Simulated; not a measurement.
**Ga18P18O (cell charge −2, with a compensating background) (cell with a defect): density, localisation and related maps**

```
CELL_PARAMETERS angstrom
0.00000 -6.72226 6.39383
5.82165 3.36113 6.39383
-5.82165 3.36113 6.39383
ATOMIC_POSITIONS crystal
Ga 0.73118 0.38851 0.39550
Ga 0.39644 0.38212 0.72285
Ga 0.73039 0.70855 0.05158
Ga 0.07905 0.39953 0.05892
Ga 0.39676 0.71740 0.38647
Ga 0.72575 0.04638 0.70653
Ga 0.06156 0.71698 0.72287
Ga 0.38781 0.05099 0.05154
Ga 0.06769 0.05179 0.39532
Ga 0.78744 0.43390 0.78042
Ga 0.45820 0.43854 0.11125
Ga 0.78448 0.77152 0.44173
Ga 0.11902 0.43973 0.44418
Ga 0.45254 0.77318 0.77929
Ga 0.75651 0.07723 0.08012
Ga 0.11791 0.77883 0.11116
Ga 0.45074 0.10513 0.44172
Ga 0.11313 0.10814 0.78029
P 0.85502 0.51181 0.51916
P 0.52344 0.50828 0.84705
P 0.85415 0.82960 0.17845
P 0.20013 0.52076 0.18203
P 0.52144 0.84210 0.51348
P 0.84942 0.17018 0.82701
P 0.18761 0.84417 0.84698
P 0.50876 0.17476 0.17845
P 0.19100 0.17569 0.51899
P 0.57399 0.23309 0.56315
P 0.23725 0.23594 0.90344
P 0.57986 0.56162 0.23857
P 0.93338 0.25421 0.25086
P 0.24495 0.56554 0.57072
P 0.57904 0.89969 0.90384
P 0.91533 0.55794 0.90359
P 0.24091 0.90046 0.23856
P 0.91247 0.89463 0.56323
O 0.87271 0.19446 0.13082
```

All numbers below come from DFT PBE, scalar-relativistic, plane waves, PAW.

The density is the valence pseudo-density of a PAW calculation; it isn't the true density close to the nuclei.

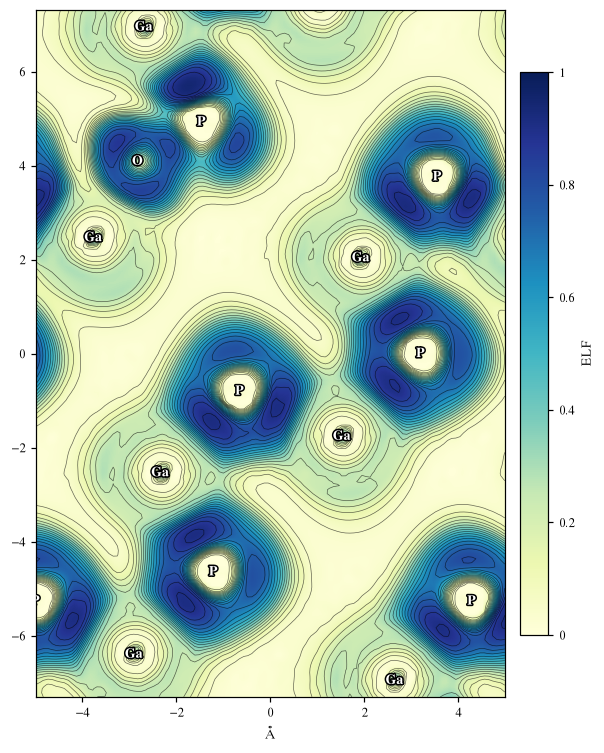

Figure 1. Electron localisation function on the (11̄0) plane of the calculation cell.

**Interpret the plot.**

Atoms in the plane: Ga, P and O.
P–O (1.59 Å): the ELF peaks at about 0.80 between the atoms.
Ga–O (1.87 Å): the ELF peaks at about 0.80 in the valence shell of O, 0.6 Å from its nucleus, and is about 0.30 at the midpoint.
Ga–P (2.34 Å): the ELF peaks at about 0.90 in the valence shell of P, 0.9 Å from its nucleus, and is about 0.75 at the midpoint.
Ga–P (2.36 Å): the ELF peaks at about 0.95 in the valence shell of P, 0.9 Å from its nucleus, and is about 0.80 at the midpoint.
Ga–P (2.42 Å): the ELF peaks at about 0.90 between the atoms.
The ELF also peaks beside O, away from the bonds: lone-pair regions.

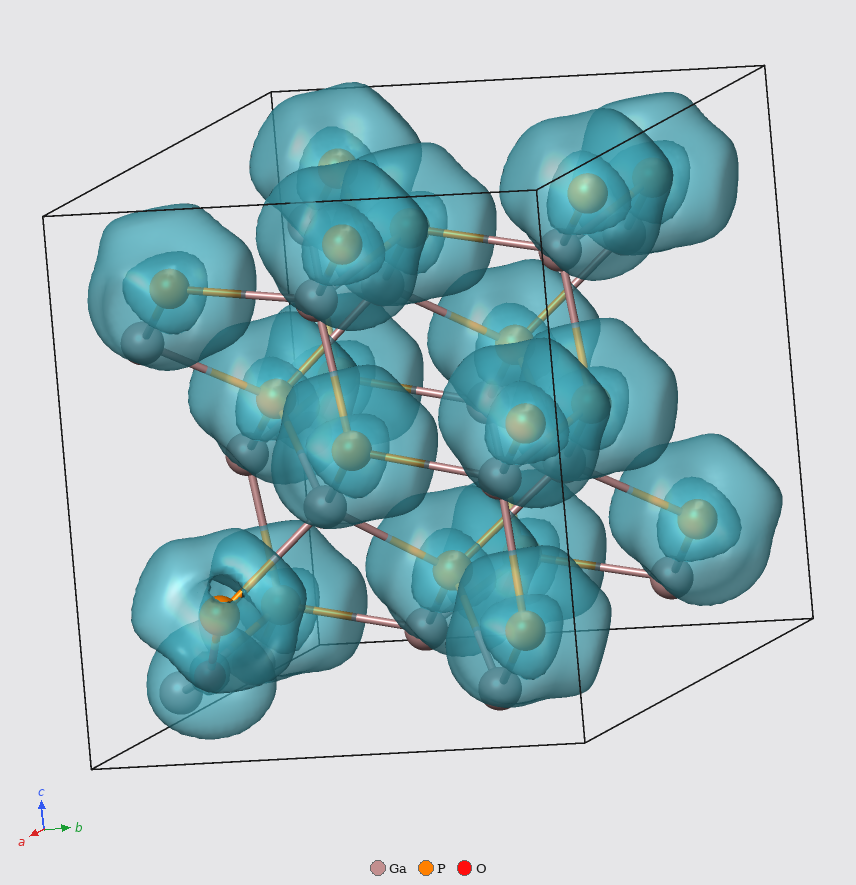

Figure 2. Isosurface of the ELF at 0.65 (cyan), seen slightly off an axis. Core shells and regions of very low density are left out. Sticks mark near contacts.

**Describe the localisation domains.**

The ELF exceeds this value in one region on O in which the atom's valence shell and bonds are merged and 18 regions on P in which the atom's valence shell and bonds are merged, counted in one cell of 37 atoms. Regions shared between cells count once.

**Does the calculation give a band gap?**

It has no gap at the Fermi level in this calculation.

Run time: the PBE relaxation behind this (37 atoms in its input) took 2.1 min of wall time on 4 threads of Intel Xeon Platinum 8375C (Ice Lake), with a peak memory of 3 GiB. Launch command: `dft run input.yaml --threads 4 --pin off --max-ram 10240MiB --backend cpu --events-out ev --progress --plain --runs-dir out`. The host was shared, so the time is rough. The program was a development build.
